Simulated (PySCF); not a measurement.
## Pb: 7 runs along one coordinate

System: Pb (Fm-3m, 1 atom in the cell).
Method: Kohn-Sham DFT of a periodic cell in Gaussian orbitals, PBE, DZVP-MOLOPT-SR/GTH-PBE, no spin polarisation (PySCF 2.14.0).

The 7 runs differ only in the geometry, by an even scaling of the cell at fixed fractional positions. The structure derives from an entry of the Crystallography Open Database.

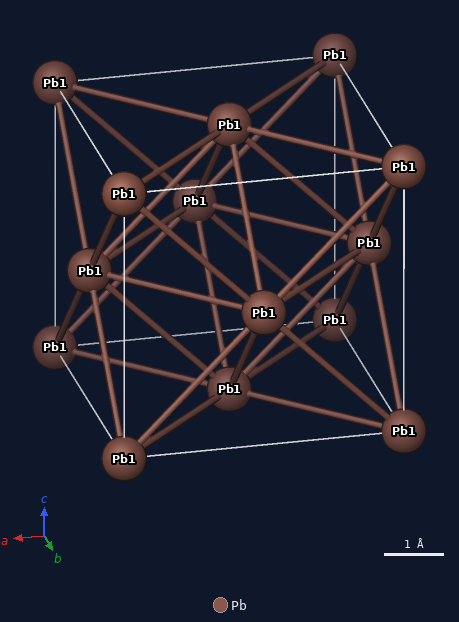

Figure 1. The structure of run 4 (ball-and-stick view of the cell 4 times as large as that of the calculation, set on its symmetry axes, seen at an oblique angle; atoms are numbered from 1 in the order of the input).

**Input of run 4**
```python
import json
import numpy as np
from pyscf.pbc import gto, scf, dft, df

cell = gto.Cell()
cell.a = '''
  0.0000000000    2.4750200000    2.4750200000
  2.4750200000    0.0000000000    2.4750200000
  2.4750200000    2.4750200000    0.0000000000'''
cell.atom = '''
Pb   0.0000000000    0.0000000000    0.0000000000'''
cell.unit = 'A'
cell.basis = 'DZVP-MOLOPT-SR-GTH-q4'
cell.pseudo = 'GTH-PBE-q4'
cell.ke_cutoff = 58  # hartree
cell.exp_to_discard = 0.02
cell.precision = 1e-08
cell.space_group_symmetry = True
cell.symmorphic = False
cell.max_memory = 2940  # MB
cell.verbose = 4
cell.build()

res = {}
kpts = cell.make_kpts([9, 9, 9], space_group_symmetry=True, time_reversal_symmetry=True)
cell.space_group_symmetry = False  # the mesh holds the operations; no search on the supercells of the integral code
mf = dft.KRKS(cell, kpts, xc='pbe')
mf = mf.multigrid_numint()
mf = mf.smearing(sigma=0.00183747, method='fermi')  # hartree
mf.conv_tol = 1e-07
mf.max_cycle = 60

mf.kernel()
res.update(converged=bool(mf.converged), e_tot=mf.e_tot, nelec=cell.nelectron, nao=cell.nao, mesh=list(map(int, cell.mesh)), a=cell.lattice_vectors().tolist(), coords=cell.atom_coords().tolist(),
           mo_energy=[np.real(x).tolist() for x in mf.mo_energy], mo_occ=[np.real(x).tolist() for x in mf.mo_occ])
res.update(e_free=mf.e_free, e_zero=mf.e_zero)
res.update(kpts=kpts.kpts_scaled_ibz.tolist(), weights=kpts.weights_ibz.tolist())
res['parts'] = {k: float(np.real(v)) for k, v in mf.scf_summary.items() if np.isscalar(v)}
json.dump(res, open('results.json', 'w'))
if not mf.converged:
    raise SystemExit('SCF not converged')

print('levels (eV)')
for i, kp in enumerate(res['kpts'][:40]):
    print('k %7.4f %7.4f %7.4f  ' % tuple(kp), ' '.join('%.3f' % (x * 27.211386) for x in res['mo_energy'][i][:7]))

mf = mf.to_khf()  # unfold to the whole mesh
kpts = mf.kpts
# Mulliken populations
dm, s = np.asarray(mf.make_rdm1()), np.asarray(mf.get_ovlp())
sites = cell.aoslice_by_atom()[:, 2:]
tot = np.einsum('kij,kji->i', dm, s).real / len(kpts)
res['mulliken'] = [cell.atom_charge(i) - tot[a0:a1].sum() for i, (a0, a1) in enumerate(sites)]
print('Mulliken charges', np.round(res['mulliken'], 5))

# density of states, Gaussians of 0.15 eV
e = np.asarray(mf.mo_energy).real.reshape(1, -1) * 27.211386
ef = mf.get_fermi()
ef = np.max(ef) * 27.211386
x = np.arange(-15, 10.01, 0.1) + round(ef, 1)
dos = np.exp(-((x[:, None, None] - e) / 0.15) ** 2 / 2).sum(-1).T / (0.15 * np.sqrt(2 * np.pi) * len(kpts)) * 2
res.update(dos_e=x.tolist(), dos=dos.tolist())
for a, b in zip(x[::5], dos.T[::5]):
    print('%8.2f' % a, ' '.join('%9.4f' % y for y in b))

# density on a uniform mesh
grids = dft.gen_grid.UniformGrids(cell)
grids.mesh = [19, 19, 19]
grids.build()
ni = dft.numint.KNumInt()
rho = [ni.get_rho(cell, x, grids, kpts) for x in [dm]]
np.save('rho.npy', np.reshape(rho, (-1, *grids.mesh)))
res['done'] = True
json.dump(res, open('results.json', 'w'))
```

Command:
```bash
OMP_NUM_THREADS=2 python -u run.py > log
```

Run 6 has the same physical settings and fractional positions; its lattice vectors (Å) are:
```
   0.000000    2.507590    2.507590
   2.507590    0.000000    2.507590
   2.507590    2.507590    0.000000
```

**Results, with one run withheld**

| run | volume per atom (Å³) | free energy per atom, from the lowest run given (meV) |
| --- | --- | --- |
| 1 | 28.503 | 60.19 |
| 2 | 29.110 | 39.36 |
| 3 | 29.716 | 23.46 |
| 4 | 30.323 | 12.03 |
| 5 | 30.929 | 4.60 |
| 6 | 31.535 | ? |
| 7 | 32.142 | 0.00 |

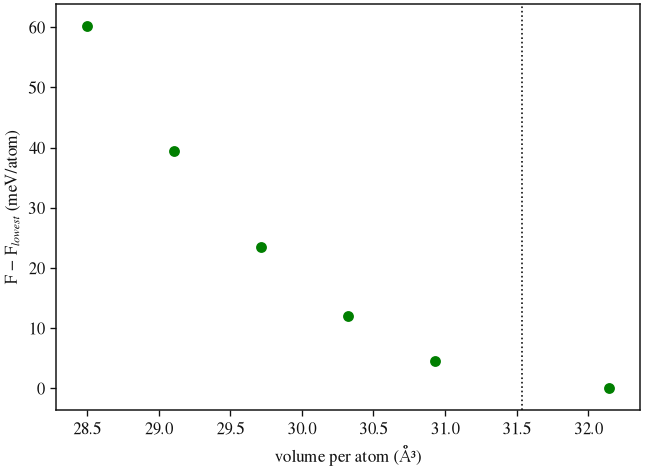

Figure 2. Free energy per atom of the runs given; the dotted line marks run 6.

Fit the runs given and predict run 6.

A cubic polynomial in V^(−2/3) (the Birch–Murnaghan form), fitted to the 6 runs given, misses them by at most 0.02 meV per atom. With x = V^(−2/3) − 0.10339 Å⁻², it reads F = 16.108 + 7910.7 x + 9.7953e+05 x² + 3.5478e+06 x³ (meV per atom). At run 6 it gives 0.70 meV per atom, and the run itself gives 0.73. The fit has its minimum at 31.977 Å³ per atom, where V d²F/dV² gives 41.1 GPa: the bulk modulus at this level, since symmetry fixes the shape and the positions.

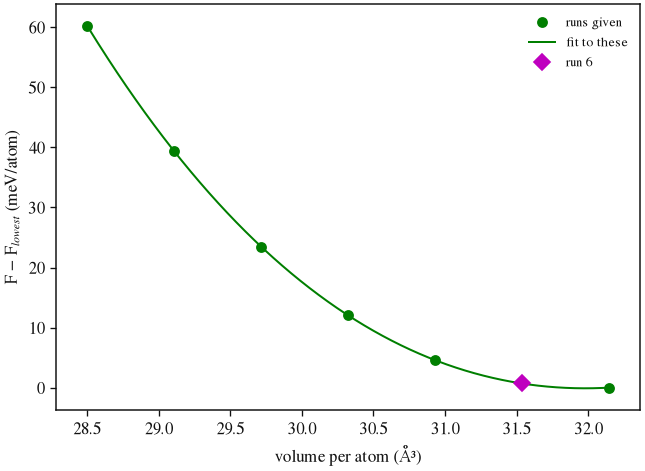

Figure 3. The fit and the withheld run.

**Output, shortened to warnings, some set-up lines, iterations and results (run 6)**
```
k-points in IBZ                         weights
[...]
cycle= 1 E= -3.57567951796361  delta_E= -0.0682  |g|= 0.0395  |ddm|= 8.94
cycle= 2 E= -3.57570409776572  delta_E= -2.46e-05  |g|= 0.00105  |ddm|= 0.457
cycle= 3 E= -3.57570422298345  delta_E= -1.25e-07  |g|= 4.53e-05  |ddm|= 0.0116
cycle= 4 E= -3.57570421843949  delta_E= 4.54e-09  |g|= 8.99e-08  |ddm|= 0.000701
    sigma = 0.00183747  Optimized mu = 0.192324617882  entropy = 0.0661442002822
nelec by numeric integration = 3.9999999999999964
    Total E(T) = -3.57570421843564  Free energy = -3.57582575641933  E0 = -3.57576498742749
Extra cycle  E= -3.57570421843564  delta_E= 3.85e-12  |g|= 1.89e-09  |ddm|= 3.59e-07
converged SCF energy = -3.57570421843564
levels (eV)
k  0.0000  0.0000  0.0000   -6.013 12.781 12.781 12.781 17.889 17.889 17.889
k  0.5556  0.5556 -0.0000   -1.752 2.777 7.622 7.622 10.879 12.017 30.471
k  0.5556  0.5556  0.5556   -2.954 1.715 11.022 11.022 15.071 16.798 16.798
k  0.6667  0.6667  0.0000   -3.420 5.305 8.346 8.346 12.052 12.614 27.223
k  0.6667  0.6667  0.3333   -1.731 3.595 3.884 9.040 12.698 21.029 22.696
k  0.6667  0.6667  0.6667   -4.098 3.873 11.298 11.298 15.366 17.558 17.558
k  0.7778  0.4444  0.4444   -1.608 3.039 4.938 8.304 11.981 17.007 24.481
k  0.7778  0.5556  0.3333   -1.395 3.623 4.546 6.150 16.582 18.264 19.733
k  0.7778  0.7778  0.0000   -4.859 8.212 9.725 9.725 13.949 14.935 23.306
k  0.7778  0.7778  0.2222   -2.959 3.634 7.388 8.975 12.972 17.715 21.814
k  0.7778  0.7778  0.3333   -2.106 2.275 6.432 9.336 13.208 20.364 20.573
k  0.7778  0.7778  0.4444   -2.617 3.109 6.006 10.156 14.093 19.888 20.959
k  0.7778  0.7778  0.5556   -3.737 4.956 6.586 11.275 15.710 19.540 20.347
k  0.7778  0.7778  0.7778   -5.152 6.904 11.815 11.815 16.136 18.745 18.745
k  0.8889  0.4444  0.4444   -1.333 2.453 6.234 7.704 11.316 13.363 28.350
k  0.8889  0.5556  0.3333   -1.295 3.173 4.610 6.905 13.756 17.081 23.766
k  0.8889  0.5556  0.4444   -1.633 3.013 6.366 6.692 12.943 13.963 25.278
k  0.8889  0.5556  0.5556   -2.463 3.858 6.815 8.065 11.789 13.718 26.172
k  0.8889  0.6667  0.2222   -2.510 3.864 5.245 8.734 15.770 18.901 19.078
k  0.8889  0.6667  0.3333   -1.722 2.946 5.016 7.828 14.737 19.134 21.865
k  0.8889  0.6667  0.4444   -2.125 3.383 5.814 7.565 14.187 17.415 20.833
k  0.8889  0.6667  0.5556   -3.174 4.791 7.064 8.225 13.935 14.653 22.200
k  0.8889  0.6667  0.6667   -4.064 5.989 8.685 9.112 13.394 14.923 23.322
k  0.8889  0.7778  0.4444   -2.449 2.363 7.267 9.198 15.505 16.927 21.232
k  0.8889  0.7778  0.5556   -3.537 4.320 7.461 9.948 15.611 17.689 19.417
k  0.8889  0.7778  0.6667   -4.570 6.672 8.404 10.935 16.137 16.380 19.930
k  0.8889  0.8889  0.0000   -5.741 11.000 11.549 11.549 16.202 19.726 19.775
k  0.8889  0.8889  0.1111   -5.227 8.053 10.722 11.183 15.948 17.978 19.901
k  0.8889  0.8889  0.2222   -4.292 4.958 10.233 10.358 15.315 18.080 19.824
k  0.8889  0.8889  0.3333   -3.114 2.485 9.555 10.166 14.880 17.759 18.488
k  0.8889  0.8889  0.4444   -2.578 1.623 9.011 10.529 15.142 17.587 17.696
[...]
```

Notes: Spin–orbit coupling is left out, which matters for Pb.

Time and hardware: 7 timed runs behind this needed 48 to 63 s of wall time each (median 57 s), on 2 threads of Arm Neoverse V2. The hosts were shared with other jobs, which can slow a run.
